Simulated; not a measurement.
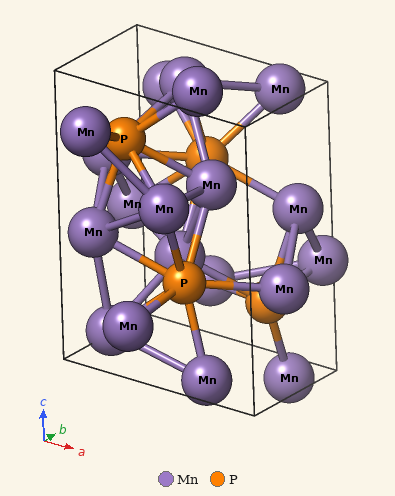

View slightly off an axis, drawn as a ball-and-stick model. The lines enclose the simulation cell; boundary atoms appear with their images. A few atoms beyond the faces are included.

```
CELL_PARAMETERS angstrom
0.00000 0.00000 4.56307
4.54425 -4.54425 2.28153
4.54425 4.54425 -2.28153
ATOMIC_POSITIONS crystal
Mn 0.97000 0.94400 0.38400
Mn 0.08600 0.38400 0.05600
Mn 0.53000 0.05600 0.61600
Mn 0.41400 0.61600 0.94400
Mn 0.03000 0.33300 0.39300
Mn 0.63700 0.39300 0.66700
Mn 0.97000 0.66700 0.60700
Mn 0.36300 0.60700 0.33300
P 0.54200 0.24800 0.33200
P 0.21000 0.33200 0.75200
P 0.45800 0.75200 0.66800
P 0.79000 0.66800 0.24800
Mn 0.35900 0.97100 0.18900
Mn 0.67000 0.18900 0.02900
Mn 0.14100 0.02900 0.81100
Mn 0.83000 0.81100 0.97100
```

Results below were computed with DFT, PAW plane waves, r2SCAN; the settings were plane-wave cutoff 500 eV, 5×5×5 k-mesh, Fermi-Dirac smearing of 0.032 eV, no spin polarisation (a spin-restricted run, not always the ground state). The pressure of the cell is -23 GPa.

**State the Bader charges by element.**

Mn +0.31 to +0.46 e; P -1.08 e.

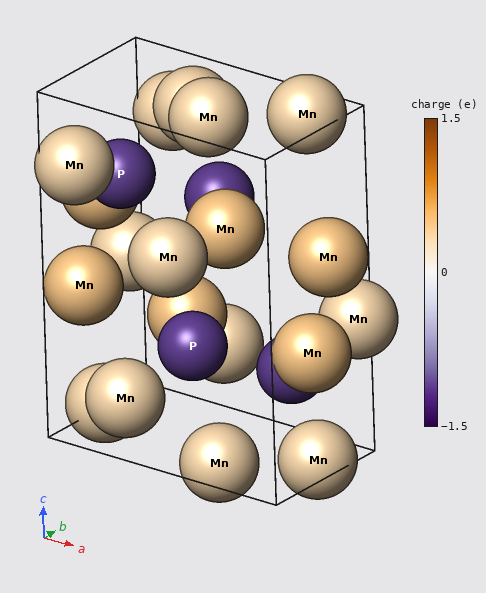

The atoms coloured by those charges.

Provenance: a structure as deposited in the Crystallography Open Database, scaled to 97.1 % of the listed volume; not relaxed. It was run through an electronic-structure code as a DFT input.

At this level of theory the cell isn't at rest (stretched, at -23 GPa and force components up to 1.2 eV/Å), so its distances can differ from those at equilibrium, the more so the softer the solid.

Time and hardware: the run behind this (16 atoms in its input) took 5 min of wall time on one thread (processor not recorded). The program was a development build.
